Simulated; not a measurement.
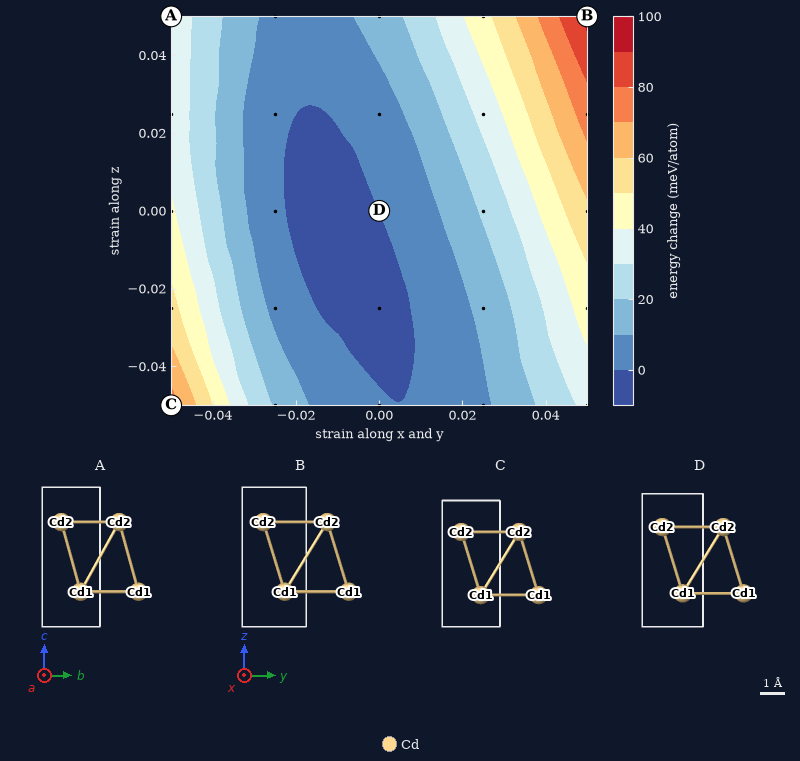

A scan of crystalline Cd (P6_3/mmc): the cell is strained equally along x and y and separately along z, with the atoms kept at their fractional coordinates. x, y and z are the Cartesian axes of the input. The map is interpolated between the computed points (dots). The lettered frames are marked on it. The picture is a ball-and-stick view of the cell of the calculation, repeated 2 × 2 × 1 with one cell outlined, seen along the a axis.

These are results of an electronic-structure code, DFT PBEsol, scalar-relativistic, plane waves, PAW, not measurements. (plane-wave cutoff 420 eV; k-point mesh 18 × 18 × 8; occupations gaussian; smearing width 0.15 eV; no spin polarisation). Energies (free energies at the smearing named) are counted from the cell as listed in its source, which wasn't relaxed.

**Describe the energy landscape.**

In pairs of (strain along x and y; strain along z): the lowest computed point lies at (0.000, −0.025) (−2.1 meV/atom), the highest at (0.050, 0.050) (92.7 meV/atom). The valley is tilted: raising the in-plane strain is made harder by raising the strain along z. Over the ranges scanned the energy rises more along the first axis, the in-plane strain. The pressure runs from −6.2 GPa at (0.050, 0.050) to 11.3 GPa at (−0.050, −0.050). The frames lie at A (−0.050, 0.050): 36.1 meV/atom, B (0.050, 0.050): 92.7 meV/atom, C (−0.050, −0.050): 74.0 meV/atom, D (0.000, 0.000): 0.0 meV/atom.

The computed points:

Rows: strain along x and y; columns: strain along z; values in meV/atom.

|  | −0.050 | −0.025 | 0.000 | 0.025 | 0.050 |
| --- | --- | --- | --- | --- | --- |
| −0.050 | 74.0 | 53.2 | 41.3 | 36.3 | 36.1 |
| −0.025 | 18.8 | 7.5 | 1.8 | 2.1 | 7.2 |
| 0.000 | 0.5 | −2.1 | 0.0 | 5.4 | 14.4 |
| 0.025 | 8.2 | 12.5 | 21.2 | 33.0 | 46.8 |
| 0.050 | 32.5 | 44.2 | 58.1 | 74.5 | 92.7 |

Timing: 25 of the runs behind this (PBEsol single point; inputs of 2 atoms) took 7 to 12 s of wall time each (median 8.1 s), on one thread of Arm Neoverse V1. Launch command: `dft run input.yaml --threads 1 --pin off --max-ram 2560MiB --backend cpu --events-out ev --progress --plain --runs-dir out`. The hosts were shared with other jobs. The program was a development build.
